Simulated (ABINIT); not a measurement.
# Optical-spectrum calculation, with input and output: AlPt (part 2 of 2)

The same run, continued: AlPt (2 atoms in the cell); Kohn-Sham DFT of a periodic cell, LDA, PseudoDojo NC SR LDA v0.4.1 standard, no spin polarisation (ABINIT 10.8.3); cutoff 1088.46 eV, 16×16×16 k-mesh, fermi-dirac of 0.136 eV. The structure derives from a Materials Project entry.

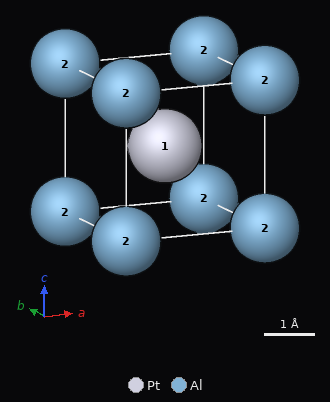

**Figure 1.** The input geometry (spheres-only view of the cell of the calculation, seen slightly off an axis; atoms are numbered from 1 in the order of the input).

### The program's output, continued
```
 cartesian forces (hartree/bohr) at end:
    1     -0.00000000000000    -0.00000000000000    -0.00000000000000
    2     -0.00000000000000    -0.00000000000000    -0.00000000000000
 frms,max,avg= 0.0000000E+00 0.0000000E+00   0.000E+00  0.000E+00  0.000E+00 h/b

 cartesian forces (eV/Angstrom) at end:
    1     -0.00000000000000    -0.00000000000000    -0.00000000000000
    2     -0.00000000000000    -0.00000000000000    -0.00000000000000
 frms,max,avg= 0.0000000E+00 0.0000000E+00   0.000E+00  0.000E+00  0.000E+00 e/A
 length scales=  5.735704352952  5.735704352952  5.735704352952 bohr
              =  3.035204030000  3.035204030000  3.035204030000 angstroms
 Fermi (or HOMO) energy (hartree) =   0.51545   Average Vxc (hartree)=  -0.47669
 Eigenvalues (hartree) for nkpt= 120  k points:
 kpt#   1, nband= 15, wtk=  0.00195, kpt=  0.0313  0.0313  0.0313 (reduced coord)
  -3.13399   -1.44540   -1.44540   -1.44540    0.07286    0.29421    0.29421    0.41039
   0.41101    0.41101    0.65545    0.65648    0.65648    0.85834    0.85834
      occupation numbers for kpt#   1
   2.00000    2.00000    2.00000    2.00000    2.00000    2.00000    2.00000    2.00000
   2.00000    2.00000    0.00000    0.00000    0.00000    0.00000    0.00000
 prteigrs : prtvol=0 or 1, do not print more k-points.

--- !EnergyTerms
iteration_state     : {dtset: 1, }
comment             : Components of total free energy in Hartree
kinetic             :  3.83379426379713E+01
hartree             :  2.91060837263114E+01
xc                  : -2.48789225031885E+01
Ewald energy        : -8.99130326425657E+01
psp_core            :  3.01676659541914E+00
local_psp           : -9.70433038798966E+01
non_local_psp       :  8.25458889768899E+00
internal            : -1.33119877168260E+02
'-kT*entropy'       : -1.50725123062352E-03
total_energy        : -1.33121384419491E+02
total_energy_eV     : -3.62241740903847E+03
band_energy         : -1.05424446924240E+01
...

 Cartesian components of stress tensor (hartree/bohr^3)
  sigma(1 1)= -8.91371960E-06  sigma(3 2)=  0.00000000E+00
  sigma(2 2)= -8.91371960E-06  sigma(3 1)=  0.00000000E+00
  sigma(3 3)= -8.91371960E-06  sigma(2 1)=  0.00000000E+00

-Cartesian components of stress tensor (GPa)         [Pressure=  2.6225E-01 GPa]
- sigma(1 1)= -2.62250685E-01  sigma(3 2)=  0.00000000E+00
- sigma(2 2)= -2.62250685E-01  sigma(3 1)=  0.00000000E+00
- sigma(3 3)= -2.62250685E-01  sigma(2 1)=  0.00000000E+00

================================================================================
== DATASET  2 ==================================================================

--- !DatasetInfo
iteration_state: {dtset: 2, }
dimensions: {natom: 2, nkpt: 120, mband: 22, nsppol: 1, nspinor: 1, nspden: 1, mpw: 2302, }
cutoff_energies: {ecut:  40.0, pawecutdg:  -1.0, }
electrons: {nelect:   2.10000000E+01, charge:   0.00000000E+00, occopt:   3.00000000E+00, tsmear:   4.99791000E-03, }
meta: {optdriver: 0, ionmov: 0, optcell: 0, iscf: -3, paral_kgb: 0, }
...

 mkfilename : getden/=0, take file _DEN from output of DATASET   1.

 Exchange-correlation functional for the present dataset will be:
  LDA: Perdew-Wang 92 LSD fit to Ceperley-Alder data - ixc=7
  J.P.Perdew and Y.Wang, PRB 45, 13244 (1992)

 Real(R)+Recip(G) space primitive vectors, cartesian coordinates (Bohr,Bohr^-1):
 R(1)=  5.7357044  0.0000000  0.0000000  G(1)=  0.1743465  0.0000000  0.0000000
 R(2)=  0.0000000  5.7357044  0.0000000  G(2)=  0.0000000  0.1743465  0.0000000
 R(3)=  0.0000000  0.0000000  5.7357044  G(3)=  0.0000000  0.0000000  0.1743465
 Unit cell volume ucvol=  1.8869495E+02 bohr^3
 Angles (23,13,12)=  9.00000000E+01  9.00000000E+01  9.00000000E+01 degrees

 getcut: wavevector=  0.0000  0.0000  0.0000  ngfft=  36  36  36
         ecut(hartree)=     40.000   => boxcut(ratio)=   2.20455

 getcut : COMMENT -
  Note that boxcut > 2.2 ; recall that boxcut=Gcut(box)/Gcut(sphere) = 2
  is sufficient for exact treatment of convolution.
  Such a large boxcut is a waste : you could raise ecut
  e.g. ecut=   48.600557 Hartrees makes boxcut=2

--------------------------------------------------------------------------------

================================================================================

--- !BeginCycle
iteration_state: {dtset: 2, }
solver: {iscf: -3, nstep: 120, nline: 4, wfoptalg: 0, }
tolerances: {tolwfr: 1.00E-12, }
...

     iter   Etot(hartree)      deltaE(h)  residm     vres2
 Non-SCF case, kpt    1 (  0.03125  0.03125  0.03125), residuals and eigenvalues=
  2.98E-13  1.26E-13  3.69E-13  7.07E-13  3.92E-13  7.01E-13  7.00E-13  8.86E-13
  3.41E-13  8.38E-13  6.60E-13  4.60E-13  4.48E-13  5.33E-13  5.21E-13  7.53E-13
  4.15E-13  4.39E-13  2.49E-13  1.17E-10  1.53E-10  3.62E-10
 -3.1340E+00 -1.4454E+00 -1.4454E+00 -1.4454E+00  7.2861E-02  2.9421E-01
  2.9421E-01  4.1039E-01  4.1101E-01  4.1101E-01  6.5545E-01  6.5648E-01
  6.5648E-01  8.5834E-01  8.5834E-01  8.9533E-01  1.1669E+00  1.1669E+00
  1.1766E+00  1.2113E+00  1.2414E+00  1.2414E+00
 prteigrs : prtvol=0 or 1, do not print more k-points.

--- !ResultsGS
iteration_state: {dtset: 2, }
comment   : Summary of ground state results
lattice_vectors:
- [  5.7357044,   0.0000000,   0.0000000, ]
- [  0.0000000,   5.7357044,   0.0000000, ]
- [  0.0000000,   0.0000000,   5.7357044, ]
lattice_lengths: [   5.73570,    5.73570,    5.73570, ]
lattice_angles: [ 90.000,  90.000,  90.000, ] # degrees, (23, 13, 12)
lattice_volume:   1.8869495E+02
convergence: {deltae:  0.000E+00, res2:  0.000E+00, residm:  9.998E-13, diffor:  0.000E+00, }
etotal    :  -1.33121384E+02
entropy   :   0.00000000E+00
fermie    :   5.15446490E-01
cartesian_stress_tensor: null
pressure_GPa: null
xred      :
- [  5.0000E-01,   5.0000E-01,   5.0000E-01, Pt]
- [  0.0000E+00,   0.0000E+00,   0.0000E+00, Al]
cartesian_forces: null
force_length_stats: {min: null, max: null, mean: null, }
...

 Integrated electronic density in atomic spheres:
 ------------------------------------------------
 Atom  Sphere_radius  Integrated_density
    1        2.00000         14.58290796
    2        2.00000          0.93072556
================================================================================

 ----iterations are completed or convergence reached----

 Mean square residual over all n,k,spin=   49.516E-14; max=  99.985E-14
 reduced coordinates (array xred) for    2 atoms
       0.500000000000      0.500000000000      0.500000000000
       0.000000000000      0.000000000000      0.000000000000

 cartesian coordinates (angstrom) at end:
    1      1.51760201500000     1.51760201500000     1.51760201500000
    2      0.00000000000000     0.00000000000000     0.00000000000000
 length scales=  5.735704352952  5.735704352952  5.735704352952 bohr
              =  3.035204030000  3.035204030000  3.035204030000 angstroms
 Eigenvalues (hartree) for nkpt= 120  k points:
 kpt#   1, nband= 22, wtk=  0.00195, kpt=  0.0313  0.0313  0.0313 (reduced coord)
  -3.13399   -1.44540   -1.44540   -1.44540    0.07286    0.29421    0.29421    0.41039
   0.41101    0.41101    0.65545    0.65648    0.65648    0.85834    0.85834    0.89533
   1.16686    1.16686    1.17664    1.21126    1.24138    1.24138
      occupation numbers for kpt#   1
   2.00000    2.00000    2.00000    2.00000    2.00000    2.00000    2.00000    2.00000
   2.00000    2.00000    0.00000    0.00000    0.00000    0.00000    0.00000    0.00000
   0.00000    0.00000    0.00000    0.00000    0.00000    0.00000
 prteigrs : prtvol=0 or 1, do not print more k-points.

--- !EnergyTerms
iteration_state     : {dtset: 2, }
comment             : Components of total free energy in Hartree
kinetic             :  3.83379425830113E+01
hartree             :  2.91060837263114E+01
xc                  : -2.48789225031885E+01
Ewald energy        : -8.99130326425657E+01
psp_core            :  3.01676659541914E+00
local_psp           : -9.70433038798966E+01
non_local_psp       :  8.25458887380034E+00
internal            : -1.33119877247109E+02
'-kT*entropy'       : -1.50725122017687E-03
total_energy        : -1.33121384498329E+02
...

--- !EnergyTermsDC
iteration_state     : {dtset: 2, }
comment             : '"Double-counting" decomposition of free energy'
band_energy         : -1.05424447020112E+01
Ewald energy        : -8.99130326425657E+01
psp_core            :  3.01676659541914E+00
xc_dc               : -3.56811664191130E+01
internal            : -1.33119877168271E+02
'-kT*entropy'       : -1.50725122017687E-03
total_energy_dc     : -1.33121384419491E+02
...

================================================================================
== DATASET  3 ==================================================================

--- !DatasetInfo
iteration_state: {dtset: 3, }
dimensions: {natom: 2, nkpt: 120, mband: 18, nsppol: 1, nspinor: 1, nspden: 1, mpw: 2302, }
cutoff_energies: {ecut:  40.0, pawecutdg:  -1.0, }
electrons: {nelect:   2.10000000E+01, charge:   0.00000000E+00, occopt:   3.00000000E+00, tsmear:   4.99791000E-03, }
meta: {optdriver: 8, wfk_task: 7, }
...

 mkfilename : getwfk/=0, take file _WFK from output of DATASET   2.

 Exchange-correlation functional for the present dataset will be:
  LDA: Perdew-Wang 92 LSD fit to Ceperley-Alder data - ixc=7
  J.P.Perdew and Y.Wang, PRB 45, 13244 (1992)

--------------------------------------------------------------------------------

 Computation of velocity matrix elements (DDK)

 Parameters extracted from the Abinit header:
    ecut:     40.0
    nkpt:    4096
    mband:   22
    nsppol:  1
    nspinor: 1
    useylm:  0
    inclvkb: 2
    bmin: 1, bmax: 22
    Computing diagonal and off-diagonal matrix elements
    Between band index bmin: 1, bmax: 22

== END DATASET(S) ==============================================================
================================================================================

 -outvars: echo values of variables after computation  --------
            acell      5.7357043530E+00  5.7357043530E+00  5.7357043530E+00 Bohr
           etotal1    -1.3312138442E+02
           etotal2    -1.3312138442E+02
           etotal3     0.0000000000E+00
            fcart1    -0.0000000000E+00 -0.0000000000E+00 -0.0000000000E+00
                      -0.0000000000E+00 -0.0000000000E+00 -0.0000000000E+00
            fcart3     0.0000000000E+00  0.0000000000E+00  0.0000000000E+00
                       0.0000000000E+00  0.0000000000E+00  0.0000000000E+00
           strten1    -8.9137196014E-06 -8.9137196014E-06 -8.9137196014E-06
                       0.0000000000E+00  0.0000000000E+00  0.0000000000E+00
           strten3     0.0000000000E+00  0.0000000000E+00  0.0000000000E+00
                       0.0000000000E+00  0.0000000000E+00  0.0000000000E+00
           xangst      1.5176020150E+00  1.5176020150E+00  1.5176020150E+00
                       0.0000000000E+00  0.0000000000E+00  0.0000000000E+00
             xred      5.0000000000E-01  5.0000000000E-01  5.0000000000E-01
                       0.0000000000E+00  0.0000000000E+00  0.0000000000E+00
 Calculation completed.
```

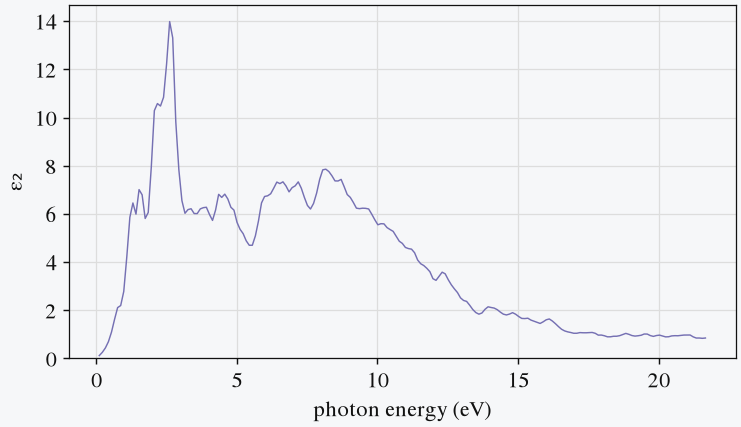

**Figure 2.** Imaginary part of the dielectric function (first component that the program prints). The highest peak, 14.0, lies at 2.61 eV.

This output came from the following input.

### Input file
```
# Datasets
ndtset 3

# Pseudopotentials
pp_dirpath "./"
pseudos "Pt.upf, Al.upf"

# Structure
acell 3.03520403 3.03520403 3.03520403 Angstrom
rprim
     1.0000000000     0.0000000000     0.0000000000
     0.0000000000     1.0000000000     0.0000000000
     0.0000000000     0.0000000000     1.0000000000
ntypat 2
znucl 78 13
natom 2
typat 1 2
chkprim 0
chksymtnons 0
tolsym 1.0e-6
xred
            1/2            1/2            1/2
            0.0            0.0            0.0

# Plane-wave basis
ecut 40.0
ecutsm 0.5

# k points
ngkpt 16 16 16
nshiftk 1
shiftk 0.5 0.5 0.5
istwfk *1

# Exchange and correlation
ixc 7

# Bands and occupations
occopt 3
tsmear 0.00499791

# SCF cycle
nstep 80

# Output
iomode 3
prteig 0
prtebands 0

# Dataset 1: ground state
nband1 15
tolvrs1 1.0e-12
prtden1 1
prtwf1 0
kptopt1 1

# Dataset 2: empty bands at fixed density
iscf2 -3
getden2 1
nband2 22
nbdbuf2 4
tolwfr2 1.0e-12
nstep2 120
prtden2 0
kptopt2 1

# Dataset 3: wave functions and velocity matrix elements in the full zone
optdriver3 8
wfk_task3 "wfk_optics_fullbz"
getwfk3 2
nband3 18
kptopt3 1
prtevk3 1
inclvkb3 2
```

### File optic.abi
```
&FILES
 ddkfile_1 = 'runo_DS3_1_EVK.nc',
 ddkfile_2 = 'runo_DS3_2_EVK.nc',
 ddkfile_3 = 'runo_DS3_3_EVK.nc',
 wfkfile = 'runo_DS3_WFK.nc'
/
&PARAMETERS
 broadening = 0.005512,
 domega = 0.002,
 maxomega = 0.8,
 scissor = 0.000000,
 tolerance = 0.002
/
&COMPUTATIONS
 num_lin_comp = 1,
 lin_comp = 11,
 num_nonlin_comp = 0
/
```

Launch command:
```bash
abinit run.abi > log 2>&1
optic optic.abi > optic.log 2>&1
```

### Key numbers

| quantity | value |
| --- | --- |
| outcome | converged |
| space group (tolerance 0.01 Å) | Pm-3m (221) |
| electrons treated | 21 |
| free energy | −3622.4174 eV |
| Fermi energy of the self-consistent step | 14.026 eV |
| pressure | 0.26 GPa |
| largest force (length of the vector) | under 0.001 eV/Å |
| hardware | 1 thread of Intel Xeon @ 2.90GHz (Ice Lake), 192 GiB of memory available, shared host |

### Remarks

Points of doubt noted for this run: no intraband term. Spin–orbit coupling is left out, which matters for Pt.
